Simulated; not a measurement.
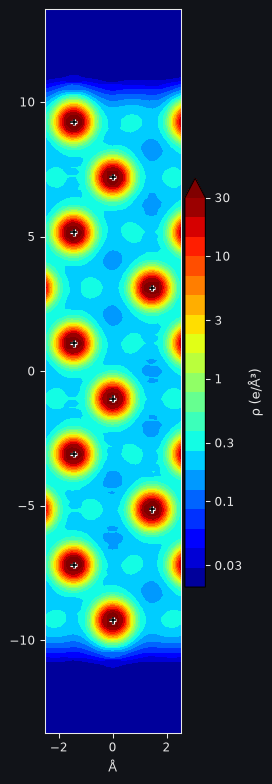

The valence pseudo-density on a plane through atoms (crosses mark nuclei in the plane).

All numbers below come from DFT PBEsol, scalar-relativistic, plane waves, PAW.

Candidates:
A. GaN (slab), a = 3.18 Å, b = 3.18 Å, c = 24.87 Å, α = 90.00°, β = 90.00°, γ = 90.00°. Relaxed with some atoms or directions held in place (force components of up to 1.8 eV/Å remain).
B. Cu (slab), a = 2.52 Å, b = 2.52 Å, c = 35.53 Å, α = 90.00°, β = 90.00°, γ = 120.00°. Computed without spin polarisation.
C. Ga4HCN4 (slab), a = 3.18 Å, b = 3.18 Å, c = 27.97 Å, α = 90.00°, β = 90.00°, γ = 90.00°. Relaxed with some atoms or directions held in place (force components of up to 1.5 eV/Å remain); spin-polarised.

Question: Which candidate gave the map?

Answer: Candidate B: Cu on the (110) plane of the calculation cell, a cut from vacuum to vacuum, which holds Cu. Cu–Cu (2.52 Å): the density is about 0.29 e/Å³ at the midpoint.

Cost: 3 timed runs behind this (PBEsol relaxation; inputs of 8 to 10 atoms) needed 21 s to 1.7 min of wall time each, on 2 threads of AMD EPYC 9R45 (Zen 5) or Intel Xeon 6975P-C (Granite Rapids). The hosts were shared with other jobs. The program was a development build.
